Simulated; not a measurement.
# ZrO2: interstitial B

What does interstitial B do to the electrons of ZrO2 (P2_1/c host)? The defect is relaxed in a supercell and its densities are compared with the perfect crystal's.

Program: an electronic-structure code. Level of theory: DFT PBE, scalar-relativistic, plane waves, PAW. These are calculated values, not measurements.

## (1) The starting structure

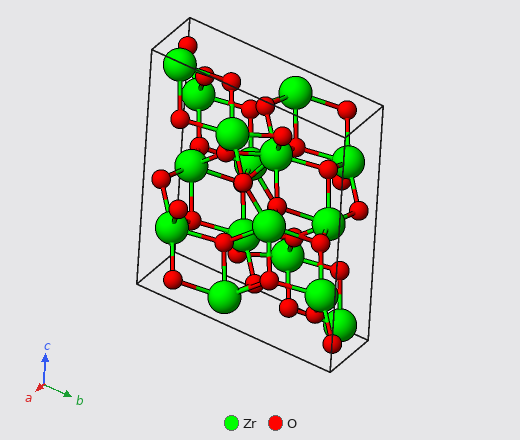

The starting structure, seen slightly off an axis (zirconium green, oxygen red).

As a file:

```
CELL_PARAMETERS angstrom
4.30094 -5.20230 5.25516
-4.30094 -5.20230 -5.25516
5.99646 5.20230 -5.25516
ATOMIC_POSITIONS crystal
Zr 0.11825 0.87565 0.03360
Zr 0.11825 0.37565 0.53360
Zr 0.61825 0.37565 0.03360
Zr 0.61825 0.87565 0.53360
Zr 0.59205 0.58465 0.71640
Zr 0.59205 0.08465 0.21640
Zr 0.09205 0.08465 0.71640
Zr 0.09205 0.58465 0.21640
Zr 0.38175 0.12435 0.46640
Zr 0.38175 0.62435 0.96640
Zr 0.88175 0.62435 0.46640
Zr 0.88175 0.12435 0.96640
Zr 0.90795 0.41535 0.78360
Zr 0.90795 0.91535 0.28360
Zr 0.40795 0.91535 0.78360
Zr 0.40795 0.41535 0.28360
O 0.34655 0.88245 0.98490
O 0.34655 0.38245 0.48490
O 0.84655 0.38245 0.98490
O 0.84655 0.88245 0.48490
O 0.14755 0.86165 0.26510
O 0.14755 0.36165 0.76510
O 0.64755 0.36165 0.26510
O 0.64755 0.86165 0.76510
O 0.15345 0.11755 0.51510
O 0.15345 0.61755 0.01510
O 0.65345 0.61755 0.51510
O 0.65345 0.11755 0.01510
O 0.35245 0.13835 0.23490
O 0.35245 0.63835 0.73490
O 0.85245 0.63835 0.23490
O 0.85245 0.13835 0.73490
O 0.86895 0.66110 0.86155
O 0.86895 0.16110 0.36155
O 0.36895 0.16110 0.86155
O 0.36895 0.66110 0.36155
O 0.54955 0.50740 0.88845
O 0.54955 0.00740 0.38845
O 0.04955 0.00740 0.88845
O 0.04955 0.50740 0.38845
O 0.63105 0.33890 0.63845
O 0.63105 0.83890 0.13845
O 0.13105 0.83890 0.63845
O 0.13105 0.33890 0.13845
O 0.95045 0.49260 0.61155
O 0.95045 0.99260 0.11155
O 0.45045 0.99260 0.61155
O 0.45045 0.49260 0.11155
```

The runs take a perfect supercell of 48 atoms; the defect goes to fractional position (0.083, 0.750, 0.417).

## (2) The perfect supercell

input.yaml

```yaml
crystal:
  lattice:
    - [4.300938, -5.2023, 5.255159]
    - [-4.300938, -5.2023, -5.255159]
    - [5.996462, 5.2023, -5.255159]
  atoms:
    - { symbol: Zr, position: [0.11825, 0.87565, 0.0336] }
    - { symbol: Zr, position: [0.11825, 0.37565, 0.5336] }
    - { symbol: Zr, position: [0.61825, 0.37565, 0.0336] }
    - { symbol: Zr, position: [0.61825, 0.87565, 0.5336] }
    - { symbol: Zr, position: [0.59205, 0.58465, 0.7164] }
    - { symbol: Zr, position: [0.59205, 0.08465, 0.2164] }
    - { symbol: Zr, position: [0.09205, 0.08465, 0.7164] }
    - { symbol: Zr, position: [0.09205, 0.58465, 0.2164] }
    - { symbol: Zr, position: [0.38175, 0.12435, 0.4664] }
    - { symbol: Zr, position: [0.38175, 0.62435, 0.9664] }
    - { symbol: Zr, position: [0.88175, 0.62435, 0.4664] }
    - { symbol: Zr, position: [0.88175, 0.12435, 0.9664] }
    - { symbol: Zr, position: [0.90795, 0.41535, 0.7836] }
    - { symbol: Zr, position: [0.90795, 0.91535, 0.2836] }
    - { symbol: Zr, position: [0.40795, 0.91535, 0.7836] }
    - { symbol: Zr, position: [0.40795, 0.41535, 0.2836] }
    - { symbol: O, position: [0.34655, 0.88245, 0.9849] }
    - { symbol: O, position: [0.34655, 0.38245, 0.4849] }
    - { symbol: O, position: [0.84655, 0.38245, 0.9849] }
    - { symbol: O, position: [0.84655, 0.88245, 0.4849] }
    - { symbol: O, position: [0.14755, 0.86165, 0.2651] }
    - { symbol: O, position: [0.14755, 0.36165, 0.7651] }
    - { symbol: O, position: [0.64755, 0.36165, 0.2651] }
    - { symbol: O, position: [0.64755, 0.86165, 0.7651] }
    - { symbol: O, position: [0.15345, 0.11755, 0.5151] }
    - { symbol: O, position: [0.15345, 0.61755, 0.0151] }
    - { symbol: O, position: [0.65345, 0.61755, 0.5151] }
    - { symbol: O, position: [0.65345, 0.11755, 0.0151] }
    - { symbol: O, position: [0.35245, 0.13835, 0.2349] }
    - { symbol: O, position: [0.35245, 0.63835, 0.7349] }
    - { symbol: O, position: [0.85245, 0.63835, 0.2349] }
    - { symbol: O, position: [0.85245, 0.13835, 0.7349] }
    - { symbol: O, position: [0.86895, 0.6611, 0.86155] }
    - { symbol: O, position: [0.86895, 0.1611, 0.36155] }
    - { symbol: O, position: [0.36895, 0.1611, 0.86155] }
    - { symbol: O, position: [0.36895, 0.6611, 0.36155] }
    - { symbol: O, position: [0.54955, 0.5074, 0.88845] }
    - { symbol: O, position: [0.54955, 0.0074, 0.38845] }
    - { symbol: O, position: [0.04955, 0.0074, 0.88845] }
    - { symbol: O, position: [0.04955, 0.5074, 0.38845] }
    - { symbol: O, position: [0.63105, 0.3389, 0.63845] }
    - { symbol: O, position: [0.63105, 0.8389, 0.13845] }
    - { symbol: O, position: [0.13105, 0.8389, 0.63845] }
    - { symbol: O, position: [0.13105, 0.3389, 0.13845] }
    - { symbol: O, position: [0.95045, 0.4926, 0.61155] }
    - { symbol: O, position: [0.95045, 0.9926, 0.11155] }
    - { symbol: O, position: [0.45045, 0.9926, 0.61155] }
    - { symbol: O, position: [0.45045, 0.4926, 0.11155] }
basis:
  ecutwfc: 420
  fft_grid_basis: typed
kpoints:
  mp_grid: { grid: [2, 2, 2] }
hamiltonian:
  xc: pbe
  pseudopotentials: { kind: paw }
scf:
  occupations: { method: gaussian, width: 0.05 }
output:
  forces: true
  stress: false
  eigenvalues: true
  bader: false
  write_density: true
  volumetric_format: npy
```

The run is started by

```
> dft run input.yaml --threads 4 --pin off --max-ram 10240MiB --backend cpu --events-out ev --progress --plain --runs-dir out
```

What it wrote, shortened:

```text
Warning: RAYON_NUM_THREADS=4 ignored (pool sized by the plan → 4); use --threads N
[...]
Pseudopotentials: kind: paw
Pseudopotential: Zr, paw, valence charge 12, recommended cutoff 420 eV (normal), Zr.paw
Pseudopotential: O, paw, valence charge 6, recommended cutoff 420 eV (normal), O.paw
Functional definition: PBE
[...]
Crystal: 48 atoms, lattice volume = 563.039 Å³
Basis set: ecut = 420 eV, 11017 PW (Γ), exchange–correlation on 120×120×128 points (8 copies of the dense FFT grid, shifted against one another)
Bands: 240, of which v1, the nominal top of the filled ones, is band 192 counted from 1 (191 counted from 0)
Symmetry: 16 space group operations
Space group: P21/c (ITA 14), of the structure as read, at distance tolerance 8.3e-5 Å
[...]
SCF iter   7: F=-85184.302864 eV  HF=-85184.302864 eV  |F-HF|=1.13e-7  |Δ(HF+E_count)|=   5.53e-7  Δρ=4.09e-6  dr2=9.61e-8  ethr=2.60e-11  ⟨swp⟩=8.3  Hψ=5425  notcnv=0
[...]
SCF converged after 7 iterations
Free energy (F): -85184.302864 eV
[...]
E sigma→0 (E₀):  -85184.302864 eV
Fermi energy:    12.361803 eV
[...]
--- Forces (eV/Å), atoms counted from 1 ---
  atom   1  Zr     0.00208790     0.11191234     0.08308070
  atom   2  Zr     0.00208790     0.11191234     0.08308070
  atom   3  Zr     0.00208790     0.11191234     0.08308070
  atom   4  Zr     0.00208790     0.11191234     0.08308070
  atom   5  Zr    -0.00208790     0.11191234    -0.08308070
  atom   6  Zr    -0.00208790     0.11191234    -0.08308070
  atom   7  Zr    -0.00208790     0.11191234    -0.08308070
  atom   8  Zr    -0.00208790     0.11191234    -0.08308070
[...]
--- Band table (eV; the first three rows and the last of 6) ---
[...]
```

Run time: 14 s. Hardware: 4 threads of Arm Neoverse V2, shared host; peak memory 3 GiB.

(Continued in part 2 of 4.)
